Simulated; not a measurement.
The coordinates of a crystal:

```xyz
4
Lattice="3.9980 0.0000 0.0000 0.0000 3.9980 0.0000 0.0000 0.0000 3.9980" Properties=species:S:1:pos:R:3 pbc="T T T"
W     0.0000    0.0000    0.0000
W     0.0000    1.9990    1.9990
W     1.9990    0.0000    1.9990
W     1.9990    1.9990    0.0000
```

Question: What would you see if this were drawn?

Answer: The element is tungsten. The structure has Fm-3m (No. 225) symmetry and a face-centred cubic lattice. Its structure type: face-centred cubic (Cu type). The cell holds four atoms. Around each W lie twelve W in a cuboctahedral arrangement at 2.83 Å. The bonds build a three-dimensional framework.

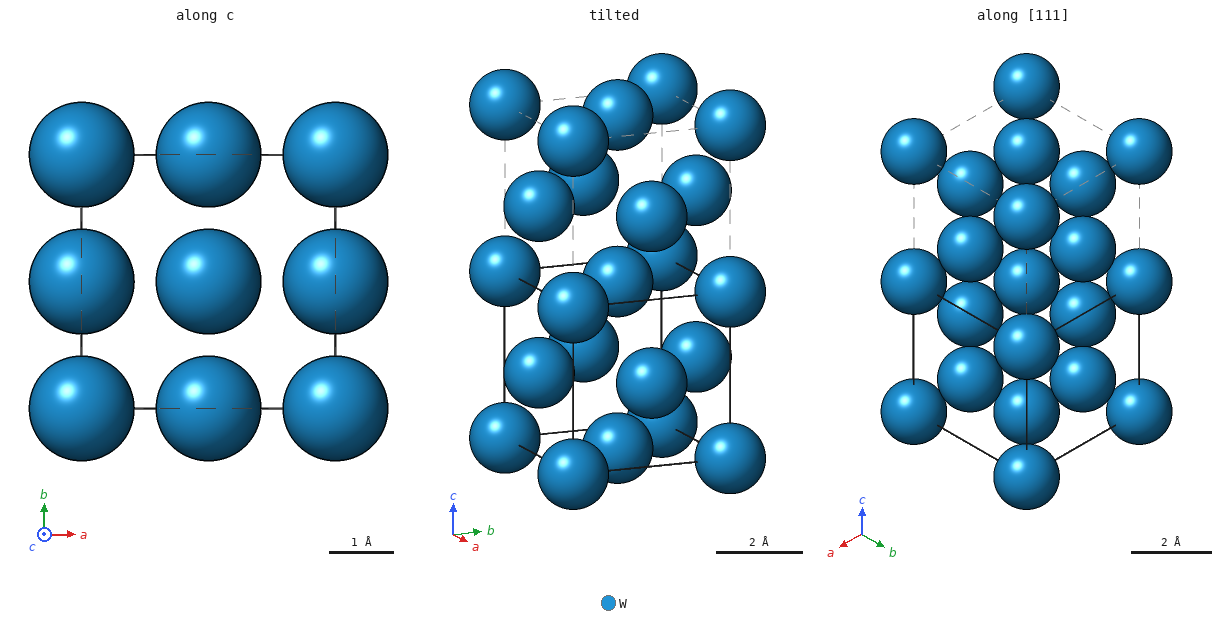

An orthographic spheres-only view of the structure, along the c axis, slightly off an axis and along [111]. Solid lines give the conventional unit cell, repeated here 1×1×2 times.

The structure was taken from a structure as deposited in the Crystallography Open Database. Earlier steps of the study, as a rule a relaxation of our own, may have changed the cell and positions, so they can lie some per cent off the listed ones. A calculation with the program used it as input.

The PBEsol phonon run behind this needed 42 s of wall time on 2 threads of Arm Neoverse V2, with a peak memory of 1.1 GiB. Launch command: `dft run input.yaml --threads 2 --pin off --max-ram 5120MiB --backend cpu --events-out ev --progress --plain --runs-dir out`. The host was shared, so the time is rough. The program was a development build.
